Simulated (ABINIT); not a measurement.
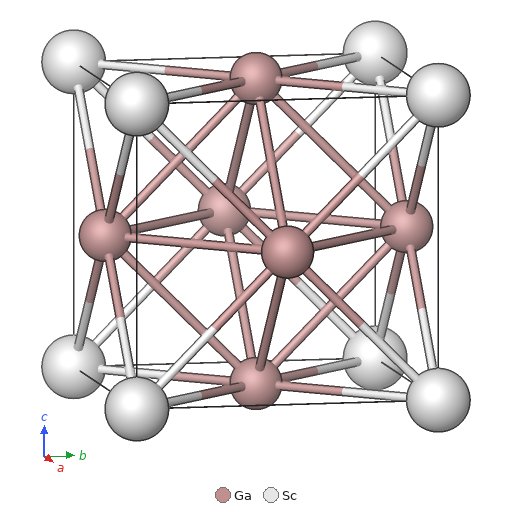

System: ScGa₃, space group Pm-3m (No. 221). The picture shows the conventional cell.

Input of the run:
```
# Datasets: one volume each
ndtset 7
getwfk -1
scalecart1 3*0.9795861087
scalecart2 3*0.9864848297
scalecart3 3*0.9932883884
scalecart4 3*1.0000000000
scalecart5 3*1.0066227096
scalecart6 3*1.0131594038
scalecart7 3*1.0196128224

# Pseudopotentials
pp_dirpath "./"
pseudos "Ga.GGA_PBE-JTH.xml, Sc.GGA_PBE-JTH.xml"

# Structure
acell 7.7384284803 7.7384284803 7.7384284803
rprim
     1.0000000000     0.0000000000     0.0000000000
     0.0000000000     1.0000000000     0.0000000000
     0.0000000000     0.0000000000     1.0000000000
ntypat 2
znucl 31 21
natom 4
typat 1 1 1 2
xred
     0.5000000000     0.5000000000     0.0000000000
     0.5000000000     0.0000000000     0.5000000000
     0.0000000000     0.5000000000     0.5000000000
     0.0000000000     0.0000000000     0.0000000000

# Plane-wave basis
ecut 462.593566 eV
pawecutdg 34.0

# k points
kptopt 1
ngkpt 7 7 7
nshiftk 1
shiftk 0.0 0.0 0.0

# Exchange and correlation
ixc 11

# Bands and occupations
nband 30
occopt 3
tsmear 0.05 eV

# SCF cycle
nstep 100
tolvrs 1.0e-9

# Output
iomode 3
prtwf 1
prtden 0
prteig 0
prtebands 0
```

Launched with:
```bash
abinit run.abi > log 2>&1
```

How it was computed, with ABINIT 10.8.3: plane-wave DFT, no spin polarisation; energies at scaled volumes of the given cell, shape and fractions fixed, counted from the fit's minimum, third-order Birch-Murnaghan fit. Level: PBE.

- k mesh: 7×7×7
- occupations: Fermi–Dirac
- smearing width: 0.05 eV
- potentials: JTH PAW PBE v2.0
- wave cutoff: 462.6 eV
- program settings: ecut fine grid 925.187 eV

Predict the energy against volume. The volume takes the values 16.14, 16.48, 16.82, 17.17, 17.51, 17.85, 18.20 Å³/atom.

A third-order Birch–Murnaghan fit gives V0 = 17.53 Å³/atom, B0 = 65.1 GPa and B′ = 5.1. The energy is 26.78 meV/atom at volume 16.14 Å³/atom and 4.74 meV/atom at 18.20 Å³/atom; the lowest computed point is at volume 17.51 Å³/atom (0.02 meV/atom).

```csv
volume (Å³/atom),energy (meV/atom)
16.14,26.78
16.48,14.57
16.82,6.37
17.17,1.65
17.51,0.02
17.85,1.11
18.20,4.74
```

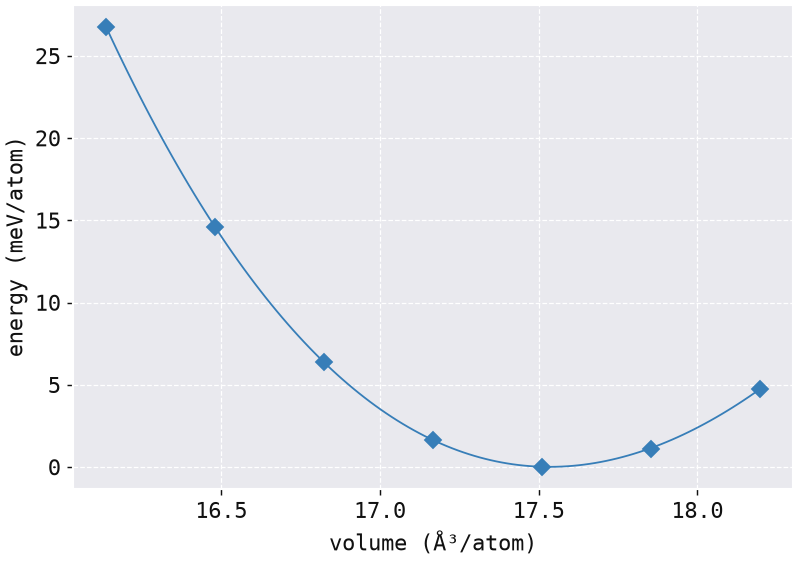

Note: pressures at fixed basis lie under the slope of the energies.

Time and hardware: the PBE equation of state behind this (4 atoms in its input) took 3.2 min of wall time on one thread of Arm Neoverse V2. The host was shared, so the time is rough.
